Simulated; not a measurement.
# Al₁₂Ga₁₂SeN₂₃: single-point calculation (part 3 of 3)

Al₁₂Ga₁₂SeN₂₃ (defect cell, 48 atoms in the cell); DFT PBE, scalar-relativistic, plane waves, PAW, spin-polarised; cutoff 420 eV, 2×2×2 k-mesh, Gaussian smearing of 0.05 eV, collinear spins. The structure derives from a Materials Project entry.

Output, continued:
```
  k-point 7 ↓: bands = ["-37.3200", "-37.3114", "-37.3057", "-37.2905", "-37.2898", "-6.3236", "-6.1242", "-6.1046", "-6.0724", "-6.0571", "-5.8873", "-5.8793", "-5.8419", "-5.7408", "-5.7230", "-5.7188", "-5.6426", "-5.6316", "-5.3272", "-5.3078", "-5.2957", "-5.2653", "-5.2566", "-5.1524", "-5.0359", "-4.9828", "-4.8550", "-4.8470", "-4.5773", "-4.3672", "-4.3630", "-4.2792", "-4.2772", "-4.1967", "-4.1817", "-4.1541", "-4.1483", "-4.1410", "-4.1372", "-4.1273",
      "-4.1254", "-4.1223", "-4.1063", "-4.0955", "-4.0835", "-4.0833", "-4.0782", "-4.0682", "-4.0567", "-4.0566", "-4.0480", "-4.0329", "-4.0322", "-4.0228", "-4.0167", "-4.0079", "-4.0064", "-3.9985", "-3.9975", "-3.9772", "-3.9765", "-3.9578", "-3.9552", "-3.9382", "-3.9209", "-3.9188", "-3.8958", "-3.8840", "-3.8809", "-3.8806", "-3.8764", "-3.8653", "-3.8541", "-3.4967", "-3.4355", "-3.4166", "-3.3888", "-3.3732", "-3.3642", "-3.3097",
      "-2.8596", "-2.8234", "-2.7686", "-2.6797", "-2.6592", "-2.6174", "-2.5546", "-2.3197", "-2.3140", "2.2577", "2.6766", "2.7349", "2.7714", "2.7724", "3.0825", "3.3319", "3.3653", "3.3855", "3.4428", "3.8382", "3.8386", "3.9840", "3.9933", "4.1241", "4.2109", "4.5639", "4.5925", "4.6720", "4.6812", "4.7128", "4.8358", "4.8640", "4.9566", "4.9924", "5.0186", "5.0247", "5.0702", "5.0830", "5.2701", "5.3542",
      "5.3632", "5.4921", "5.8137", "6.3705", "6.4404", "6.5592", "6.7184", "6.7211", "6.7696", "6.7916", "6.8273", "6.8699", "6.9041", "6.9837", "7.0201", "7.0524", "7.1086", "7.1959", "7.2547", "7.3105", "7.4215", "7.4267", "7.5443", "7.5794", "7.6309", "7.7115", "7.8127", "7.8215", "7.8874", "7.9033", "7.9526", "8.0207", "8.0278", "8.0935", "8.1047", "8.1270", "8.3025", "8.3606", "8.4479", "8.7187",
      "8.7278", "13.1868", "13.6757", "13.8736", "13.9125", "14.1188", "14.2787", "14.4112", "14.4947", "14.6345", "14.6541", "14.7290", "14.8528", "14.9256", "14.9962", "15.0879", "15.2113", "15.2949", "15.3839", "15.4959", "15.5447", "15.7339", "15.8362", "15.9553", "16.0444", "16.0584", "16.1925", "16.2916", "16.4040", "16.4874", "16.5468", "16.5861", "16.6352", "16.7457", "16.8354", "16.8925", "16.9205", "17.1956", "17.2146", "17.3698",
      "17.4116", "17.5035", "17.6754", "17.6832", "17.7529", "18.1194", "18.2744", "18.3441", "18.3740", "18.6547"]
--- Löwdin populations: 48 sites ---
  site symbol       q [e]    m [muB]
     0     Al      1.9209     0.0412
     1     Al      1.9876     0.0060
     2     Al      2.0726     0.1381
     3     Al      1.8760     0.0126
     4     Al      1.9876     0.0060
     5     Al      1.9209     0.0412
     6     Al      1.8872     0.0041
     7     Al      1.8793     0.0117
     8     Al      1.8906     0.0045
     9     Al      1.8906     0.0045
    10     Al      1.8873     0.0041
    11     Al      1.8793     0.0117
    12     Ga     12.3608     0.0117
    13     Ga     12.2631     0.0194
    14     Ga     12.2416     0.0006
    15     Ga     12.2436     0.0040
    16     Ga     12.2468     0.0028
    17     Ga     12.2535     0.0135
    18     Ga     12.2453     0.0017
    19     Ga     12.2453     0.0017
    20     Ga     12.2468     0.0028
    21     Ga     12.2536     0.0135
    22     Ga     12.2435     0.0040
    23     Ga     12.2416     0.0006
    24     Se     16.1200     0.0027
    25      N      5.9466     0.0139
    26      N      5.9653     0.0001
    27      N      5.9630     0.0186
    28      N      5.9707     0.0033
    29      N      5.9628     0.0029
    30      N      5.9570    -0.0004
    31      N      5.9570    -0.0004
    32      N      5.9707     0.0033
    33      N      5.9627     0.0029
    34      N      5.9630     0.0186
    35      N      5.9653     0.0001
    36      N      5.8146     0.0095
    37      N      5.8316     0.0006
    38      N      5.8231     0.0065
    39      N      5.8201     0.0020
    40      N      5.8316     0.0006
    41      N      5.8146     0.0094
    42      N      5.8198     0.0030
    43      N      5.8218     0.0021
    44      N      5.8212     0.0002
    45      N      5.8212     0.0002
    46      N      5.8198     0.0030
    47      N      5.8218     0.0021
  spilling = 0.003930 (of n_electrons = 323.000000)
--- Bader charges: 48 sites ---
  site symbol  charge [e]  shift [e]    m [muB]
     0     Al      2.4220     0.0013     0.0124
     1     Al      2.3949     0.0013     0.0019
     2     Al      2.2649     0.0015     0.0917
     3     Al      2.4337     0.0013     0.0043
     4     Al      2.3949     0.0013     0.0019
     5     Al      2.4220     0.0013     0.0124
     6     Al      2.4357     0.0014     0.0015
     7     Al      2.4353     0.0013     0.0039
     8     Al      2.4349     0.0014     0.0016
     9     Al      2.4349     0.0014     0.0016
    10     Al      2.4356     0.0014     0.0015
    11     Al      2.4353     0.0013     0.0039
    12     Ga      1.4575     0.0115     0.0081
    13     Ga      1.5410     0.0114     0.0145
    14     Ga      1.5621     0.0130     0.0008
    15     Ga      1.5635     0.0131     0.0034
    16     Ga      1.5602     0.0133     0.0027
    17     Ga      1.5507     0.0130     0.0105
    18     Ga      1.5581     0.0129     0.0017
    19     Ga      1.5581     0.0130     0.0017
    20     Ga      1.5602     0.0133     0.0027
    21     Ga      1.5506     0.0130     0.0105
    22     Ga      1.5635     0.0131     0.0034
    23     Ga      1.5621     0.0130     0.0008
    24     Se     -1.4404     0.0013     0.0025
    25      N     -2.2418     0.0017     0.0464
    26      N     -2.2291     0.0018     0.0046
    27      N     -2.2628     0.0020     0.0543
    28      N     -2.2246     0.0020     0.0028
    29      N     -2.2265     0.0018     0.0086
    30      N     -2.2178     0.0019     0.0051
    31      N     -2.2178     0.0020     0.0051
    32      N     -2.2246     0.0020     0.0028
    33      N     -2.2265     0.0018     0.0086
    34      N     -2.2628     0.0020     0.0544
    35      N     -2.2291     0.0018     0.0046
    36      N     -1.7828     0.0100     0.0275
    37      N     -1.8124     0.0091     0.0025
    38      N     -1.8120     0.0091     0.0276
    39      N     -1.7715     0.0096     0.0013
    40      N     -1.8123     0.0091     0.0025
    41      N     -1.7827     0.0100     0.0275
    42      N     -1.7937     0.0097     0.0067
    43      N     -1.7894     0.0097     0.0024
    44      N     -1.7941     0.0098     0.0031
    45      N     -1.7941     0.0098     0.0031
    46      N     -1.7936     0.0097     0.0067
    47      N     -1.7894     0.0097     0.0024
  estimated error of the sums over rays = 5.2e-4 e
```

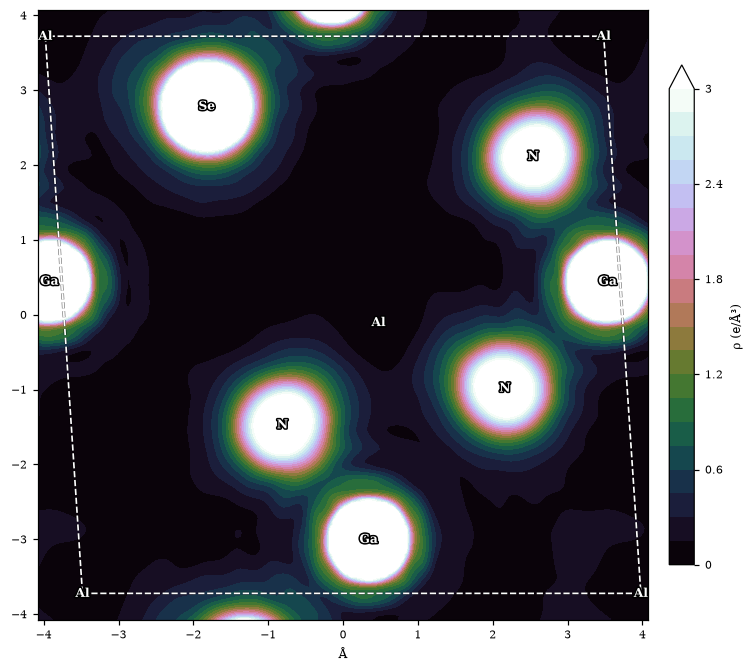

**Figure 1.** Valence charge density (pseudo) on the (001) plane of the calculation cell. The section cuts through Al, Ga, Se and N sites. Al–N (1.86 Å): the density is about 0.73 e/Å³ at the midpoint. Ga–N (1.91 Å): ρ at the midpoint is about 0.73 e/Å³. Al–N (1.86 Å): ρ is about 0.73 e/Å³ halfway. Ga–N (1.94 Å): ρ is about 0.66 e/Å³ halfway. Al–Se (2.35 Å): the density is about 0.56 e/Å³ at the midpoint. The density dies away to nearly zero in the voids. In a PAW calculation such maps are meaningful between the atoms, not at the nuclei.

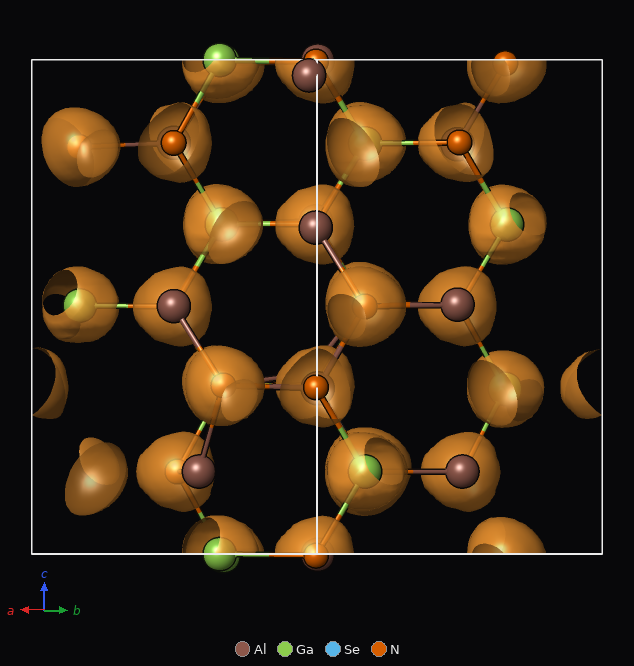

**Figure 2.** Isosurface of the valence charge density (pseudo) at 1 e/Å³ (orange), seen along [110]. Sticks mark near contacts. The outline is the calculation cell. At this value the density breaks into separate islands; it holds about 60 % of the electrons treated as valence (semicore included). It is pinched off along the Al–N (1.85 Å), Ga–N (1.90 Å), Al–Se (2.31 Å) and Ga–Se (2.35 Å) contacts. On the grid the lowest density along these lines, outside the cores, is 0.62 e/Å³ (Al–N, 1.85 Å), 0.74 e/Å³ (Ga–N, 1.90 Å), 0.4 e/Å³ (Al–Se, 2.31 Å) and 0.47 e/Å³ (Ga–Se, 2.35 Å).

The run was set up as follows.

Input:
```yaml
crystal:
  lattice:
    - [-4.717924, 2.723895, 5.096894]
    - [4.717924, -2.723895, 5.096894]
    - [4.717924, 8.171684, -5.096893]
  atoms:
    - { symbol: Al, position: [0.502874981, 0.5054640233, -0.001515053] }
    - { symbol: Al, position: [0.9853888398, 0.9576426743, -0.031572093], spin: 0.2 }
    - { symbol: Al, position: [0.7738407856, 0.3600000456, 0.1667940382], spin: 0.2 }
    - { symbol: Al, position: [0.3363146255, 0.846153666, 0.1668025233] }
    - { symbol: Al, position: [0.1837746851, 0.1560530065, 0.3651484654], spin: 0.2 }
    - { symbol: Al, position: [0.6711897555, 0.6737860957, 0.3351171342] }
    - { symbol: Al, position: [0.5044230934, 0.9971078681, 0.5045242181] }
    - { symbol: Al, position: [1.0002127394, 0.4984530584, 0.5015527958] }
    - { symbol: Al, position: [0.8301377954, 0.8259670234, 0.6604851357] }
    - { symbol: Al, position: [0.3364552411, 0.3322803019, 0.6731108372] }
    - { symbol: Al, position: [0.1667016355, 0.6593942745, 0.8290785201] }
    - { symbol: Al, position: [0.6654593246, 0.1636967576, 0.8320471604] }
    - { symbol: Ga, position: [0.2924020756, 0.4562766922, 0.1668214193], spin: 0.2 }
    - { symbol: Ga, position: [0.75132829, 0.9196945697, 0.1667990855] }
    - { symbol: Ga, position: [0.5798591794, 0.2520654942, 0.3377833978] }
    - { symbol: Ga, position: [0.0857733035, 0.7448047671, 0.3339294344] }
    - { symbol: Ga, position: [0.9135438778, 0.0823953318, 0.5028410684] }
    - { symbol: Ga, position: [0.4143370708, 0.5812326014, 0.5025015473] }
    - { symbol: Ga, position: [0.2475263369, 0.9137009, 0.6665652462] }
    - { symbol: Ga, position: [0.7477685778, 0.4139413786, 0.6670446524] }
    - { symbol: Ga, position: [0.5775019442, 0.7463529839, 0.8307666296] }
    - { symbol: Ga, position: [0.0786427065, 0.2455283951, 0.8311154812] }
    - { symbol: Ga, position: [0.9186549623, 0.5776526316, -0.0003166785] }
    - { symbol: Ga, position: [0.4089074663, 0.0810932487, -0.0041704272] }
    - { symbol: Se, position: [0.0548276422, 0.2336446246, 0.1667720772], spin: 0.2 }
    - { symbol: "N", position: [0.5547370002, 0.7278325333, 0.1668015406] }
    - { symbol: "N", position: [0.3962668613, 0.0562104239, 0.3406047882] }
    - { symbol: "N", position: [0.8932814527, 0.5651430127, 0.3410123766] }
    - { symbol: "N", position: [0.7232454957, 0.8905340243, 0.5008111816] }
    - { symbol: "N", position: [0.2260495934, 0.3919133788, 0.5099604255] }
    - { symbol: "N", position: [0.0554919767, 0.7209776155, 0.6663470966] }
    - { symbol: "N", position: [0.555943594, 0.2214247439, 0.6672508998] }
    - { symbol: "N", position: [0.3892409479, 0.5565225313, 0.832790383] }
    - { symbol: "N", position: [0.8828761768, 0.0487465957, 0.8236295335] }
    - { symbol: "N", position: [0.7190636128, 0.3909312721, -0.0074220424] }
    - { symbol: "N", position: [0.2224762747, 0.8824118162, -0.0070026243] }
    - { symbol: "N", position: [0.316200109, 0.3152944644, -0.0081811936] }
    - { symbol: "N", position: [0.8081891356, 0.8046395379, -0.0034752131] }
    - { symbol: "N", position: [0.6330492058, 0.1439033357, 0.166813842] }
    - { symbol: "N", position: [0.1519595612, 0.661981064, 0.1668065161] }
    - { symbol: "N", position: [0.9784679112, 0.9749501111, 0.3370796924] }
    - { symbol: "N", position: [0.4912125402, 0.4903044054, 0.3418110955] }
    - { symbol: "N", position: [0.3159714632, 0.8136118866, 0.5017623837] }
    - { symbol: "N", position: [0.8146055677, 0.3139238459, 0.5007232145] }
    - { symbol: "N", position: [0.6479863222, 0.6456020937, 0.6670770579] }
    - { symbol: "N", position: [0.1477187173, 0.1453343636, 0.6665349843] }
    - { symbol: "N", position: [0.9810177159, 0.4786625301, 0.8318482935] }
    - { symbol: "N", position: [0.4806812998, 0.9799926373, 0.832876171] }
magnetization:
  spin_polarized: true
basis:
  ecutwfc: 420
  fft_grid_basis: typed
kpoints:
  mp_grid: { grid: [2, 2, 2] }
hamiltonian:
  xc: pbe
  pseudopotentials: { kind: paw }
scf:
  occupations: { method: gaussian, width: 0.05 }
output:
  forces: true
  stress: false
  eigenvalues: true
  bader: true
  write_density: true
  volumetric_format: npy
  populations: true
```

Launched with:
```bash
dft run input.yaml --threads 4 --pin off --max-ram 10240MiB --backend cpu --events-out ev --progress --plain --runs-dir out
```

Key numbers:

| quantity | value |
| --- | --- |
| outcome | converged |
| electrons treated | 323 |
| free energy | −66185.2122 eV |
| Fermi energy | 12.906 eV |
| gap on the k-point mesh | none (metallic) |
| net moment of the cell | 0.51 μB |
| integrated absolute moment | 0.56 μB |
| largest force (length of the vector) | 0.032 eV/Å |
| hardware | 4 threads of Arm Neoverse V1, 24 GiB of memory available, shared host |
| wall time | 4.4 min (CPU time 17 min) |
| peak memory | 3.1 GiB |
